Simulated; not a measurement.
# A series of single points on SnSe

System: SnSe (P4/nmm, 4 atoms in the cell).
Method: DFT LDA, scalar-relativistic, plane waves, PAW, no spin polarisation.

The 8 runs differ only in the geometry, by a shift of atoms along one path in a fixed cell. The shift s is measured from run 5: Se3 moves along the Cartesian direction (0.00, 0.00, 1.00), and Sn1, Sn2 and Se4 with it in fixed proportion. The structure derives from a Materials Project entry.

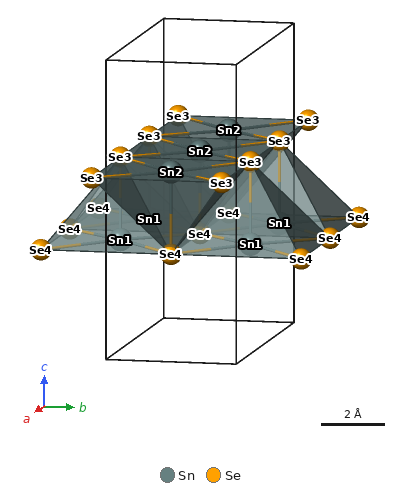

Figure 1. The structure of run 5 (polyhedral view of the 2 × 1 repeat of the cell, with the vacuum cut short, seen slightly off an axis; polyhedra are completed across the faces of the cell; atoms are numbered from 1 in the order of the input). An atom can appear more than once, as a periodic image.

## Input of run 5
```yaml
crystal:
  lattice:
    - [4.2853274191, 0.0, 0.0]
    - [0.0, 4.2853274191, 0.0]
    - [0.0, 0.0, 10.99069213]
  atoms:
    - { symbol: Sn, position: [0.5, 0.0, 0.3810282541] }
    - { symbol: Sn, position: [0.0, 0.5, 0.6189717459] }
    - { symbol: Se, position: [0.5, 0.0, 0.6251380981] }
    - { symbol: Se, position: [0.0, 0.5, 0.3748619019] }
basis:
  ecutwfc: 420
kpoints:
  mp_grid: { grid: [6, 6, 4] }
hamiltonian:
  xc: lda
scf:
  occupations: { method: gaussian, width: 0.05 }
output:
  forces: true
  stress: true
  eigenvalues: true
```

Command:
```bash
dft run input.yaml --threads 2 --pin off --max-ram 5120MiB --backend cpu --events-out ev --progress --plain --runs-dir out
```

Run 4 differs from it as follows:
```diff
-    - { symbol: Sn, position: [0.5, 0.0, 0.3810282541] }
-    - { symbol: Sn, position: [0.0, 0.5, 0.6189717459] }
-    - { symbol: Se, position: [0.5, 0.0, 0.6251380981] }
-    - { symbol: Se, position: [0.0, 0.5, 0.3748619019] }
+    - { symbol: Sn, position: [0.5, 0.0, 0.367829538] }
+    - { symbol: Sn, position: [0.0, 0.5, 0.632170462] }
+    - { symbol: Se, position: [0.5, 0.0, 0.611490186] }
+    - { symbol: Se, position: [0.0, 0.5, 0.388509814] }
```

## Results, with one run withheld

| run | shift s of Se3 (Å) | free energy per atom, from the lowest run given (meV) | pressure (GPa) | gap on the mesh (eV) | force along the path (eV/Å) |
| --- | --- | --- | --- | --- | --- |
| 1 | −0.3000 | 43.17 | −2.14 | 1.29 | 1.332 |
| 2 | −0.2500 | 28.80 | −1.88 | 1.28 | 0.992 |
| 3 | −0.2000 | 17.88 | −1.67 | 1.31 | 0.768 |
| 4 | −0.1500 | ? | ? | ? | ? |
| 5 | 0.0000 | 0.00 | −1.30 | 1.44 | −0.171 |
| 6 | 0.0500 | 4.44 | −1.29 | 1.38 | −0.551 |
| 7 | 0.0750 | 8.55 | −1.29 | 1.35 | −0.765 |
| 8 | 0.1000 | 14.04 | −1.30 | 1.31 | −0.994 |

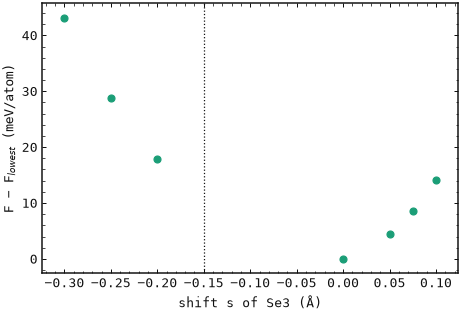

Figure 2. Free energy per atom of the runs given; the dotted line marks run 4.

What should run 4 give?

A cubic polynomial in the coordinate, fitted to the 7 runs given, misses them by at most 0.45 meV per atom. With x = s + 0.0750, it reads F = 0.23985 − 60.085 x + 696.09 x² + 527.33 x³ (meV per atom). At run 4 it gives 8.44 meV per atom, and the run itself gives 9.41. The slope of the fit gives a force −dF/ds of 0.622 eV/Å along the path (summed over the atoms that move), and the printed forces give 0.588 eV/Å. The fit has its minimum at s = −0.0338 Å. The fit misses that run by 0.97 meV per atom. The gap on the mesh lies between 1.28 eV (run 2) and 1.44 eV (run 5); run 4 has 1.43 eV. These are gaps of this functional on this mesh, which can miss the band edges; they aren't the measured gap.

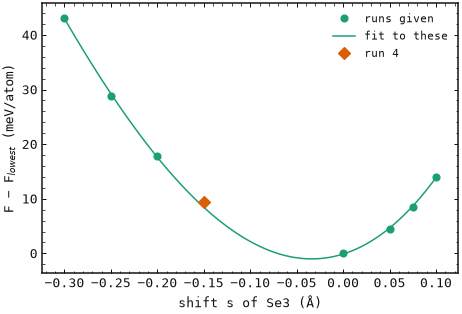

Figure 3. The fit and the withheld run.

## Output, shortened to warnings, some set-up lines, iterations and results (run 4)
```
Basis set: ecut = 420 eV, 3933 PW (Γ)
Symmetry: 16 space group operations
k-points: 30 of 144
Initial density: superposition of atomic densities (neutral atoms: chi_scale 0, normalization atom), corrected by the library's trained network
[...]
SCF iter   1: F=—  HF=-22526.719110 eV  |F-HF|=—  |Δ(HF+E_count)|=         —  Δρ=3.93e-3  dr2=2.51e-2  ethr=1.77e-3  ⟨swp⟩=7.1  Hψ=4561  notcnv=0
SCF iter   2: F=—  HF=-22526.709420 eV  |F-HF|=—  |Δ(HF+E_count)|=   9.69e-3  Δρ=1.88e-3  dr2=5.00e-3  ethr=4.18e-5  ⟨swp⟩=2.6  Hψ=1854  notcnv=0  defer=38
SCF iter   3: F=—  HF=-22526.708245 eV  |F-HF|=—  |Δ(HF+E_count)|=   1.17e-3  Δρ=3.27e-4  dr2=4.10e-4  ethr=8.34e-6  ⟨swp⟩=2.0  Hψ=1661  notcnv=0  defer=38
SCF iter   4: F=—  HF=-22526.708121 eV  |F-HF|=—  |Δ(HF+E_count)|=   1.24e-4  Δρ=1.05e-4  dr2=2.52e-5  ethr=6.84e-7  ⟨swp⟩=2.0  Hψ=1633  notcnv=0  defer=38
SCF iter   5: F=—  HF=-22526.708078 eV  |F-HF|=—  |Δ(HF+E_count)|=   4.25e-5  Δρ=2.13e-5  dr2=1.08e-6  ethr=4.20e-8  ⟨swp⟩=2.0  Hψ=1519  notcnv=0  defer=40
SCF iter   6: F=—  HF=-22526.708078 eV  |F-HF|=—  |Δ(HF+E_count)|=   8.17e-8  Δρ=1.08e-5  dr2=1.94e-7  ethr=1.67e-10  ⟨swp⟩=10.5  Hψ=5450  notcnv=0
SCF iter   7: F=-22526.708078 eV  HF=-22526.708078 eV  |F-HF|=5.14e-8  |Δ(HF+E_count)|=   1.92e-7  Δρ=4.68e-6  dr2=5.37e-8  ethr=1.67e-10  ⟨swp⟩=4.0  Hψ=3901  notcnv=0
SCF 1 converged in 7 iterations: F = -22526.708078 eV  dr2 = 5.37e-8
SCF converged after 7 iterations
Free energy (F): -22526.708078 eV
Harris-Foulkes:  -22526.708078 eV  (|F-HF|=5.14e-8)
Internal energy: -22526.708078 eV  (E = F + TS)
E sigma→0 (E₀):  -22526.708078 eV
Fermi energy:    2.889352 eV
--- Per-component energies (eV) ---
  E_band       = -1327.724957
  E_kinetic    = 609.795630
  E_local      = -16479.105534  (includes V_loc(G=0)·N_el)
  E_nonlocal   = -1235.391241
  E_hartree    = 8221.757111
  E_xc         = -965.384579
  E_vxc        = -393.771602  (∫ρ·V_xc dr)
  E_paw        = -11637.196076  (= ΣΔE_a)
  E_vpaw       = -272.763102  (= ΣTr[D̂ρ^β])
  E_aug_tail   = -0.001225  (compensation charges beyond the density's cutoff)
  E_ewald      = -1046.466684
  E_core_change = 5.284521  (= ΣΔE_core)
  E_smearing   = -0.000000  (= −TS)
  E_closure    = 0.000000  (closes the sum)
  Σ components = -22526.708078   (vs F -22526.708078, Δ=0.00e0)
--- Forces (eV/Å), atoms counted from 1 ---
  atom   1  Sn     0.00000000     0.00000000     0.30603330
  atom   2  Sn     0.00000000     0.00000000    -0.30603330
  atom   3  Se    -0.00000000     0.00000000    -0.00208402
  atom   4  Se    -0.00000000     0.00000000     0.00208402
  max |Σ_I F_I| component: 5.59e-17 eV/Å
--- Stress (GPa, compression-positive) ---
       -1.915314       0.000000       0.000000
        0.000000      -1.915314       0.000000
        0.000000       0.000000      -0.712273
  P = ⅓ Tr σ = -1.5143 GPa (-15.143 kbar)
```

Time and hardware: 8 timed runs behind this (LDA single point; inputs of 4 atoms) took 6.3 to 7.5 s of wall time each (median 6.6 s), on 2 threads of Arm Neoverse V1. The hosts were shared, and the program was a development build.
